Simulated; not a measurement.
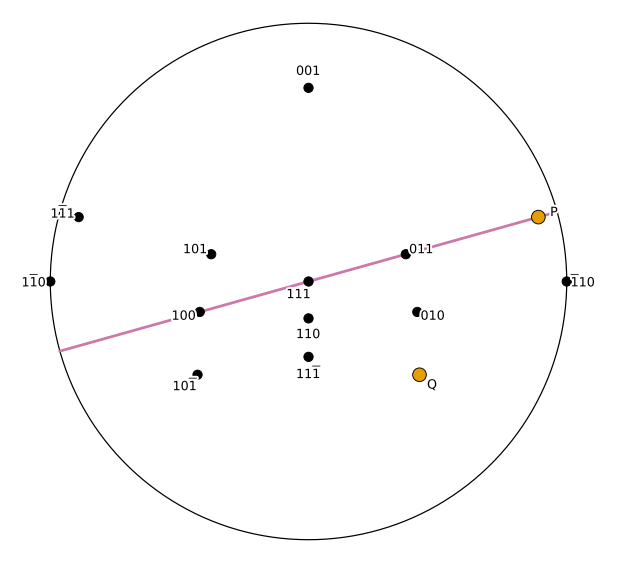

Crystal: RbZn4As3, the end point of a relaxation (final pressure about 5 GPa) with the program, DFT, PAW plane waves, pbe. Stereographic projection of plane normals (upper hemisphere) centred on (1 1 1). Geometry calculated from the standardised cell; symmetry tolerance 0.002 Å.

a = 4.086 Å, b = 4.086 Å, c = 9.903 Å, α = 90.00°, β = 90.00°, γ = 90.00°.

### Index the poles marked P, Q.

P is (−1 1 1), 85.5° from the centre; Q is (0 1 −1), 58.6° from the centre.

### Which zone does the coloured great circle trace?

The zone [0 1 −1]: its poles satisfy k − l = 0.

### What is the angle between the normals of (1 1 −1) and (−1 1 1), and what are their d_hkl = 1/|g|?

94.5°; d = 2.774 Å and 2.774 Å.

Cost: the run behind this (8 atoms in its input) needed 90 s of wall time on 2 threads of Intel Xeon 6975P-C (Granite Rapids), with a peak memory of 0.79 GiB. The host was shared, and the program was a development build.
